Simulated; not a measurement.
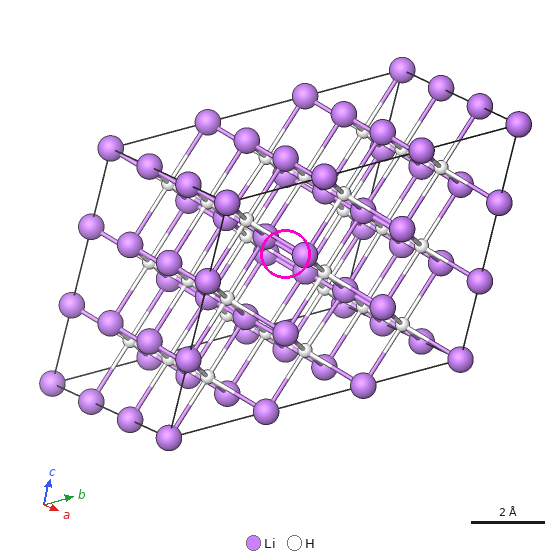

Shown here is a ball-and-stick view of the crystal, taken slightly off an axis. The edges of the supercell are marked. The host is LiH, in a cell of 54 sites, and the cell is neutral. A ring marks the defect's site.

Question: What defect is present?

Answer: A hydrogen vacancy. Around the empty site lie six Li at about 2.1 Å.

Theory: DFT PBE, scalar-relativistic, plane waves, PAW. Numerical settings: 420 eV cutoff, a 1×1×1 mesh of k-points, Gaussian smearing of 0.01 eV, collinear spins.

Question: Does the defect carry a magnetic moment?

Answer: Yes, a net moment of 1.0 μB per cell in this solution.

The atoms were relaxed in the host's cell with DFT PBE, scalar-relativistic, plane waves, PAW.

Timing: the PBE relaxation behind this (53 atoms in its input) took 5.1 s on 4 threads of Intel Xeon Platinum 8488C (Sapphire Rapids), with a peak memory of 0.61 GiB. The machine was shared with other jobs. The program was a development build.
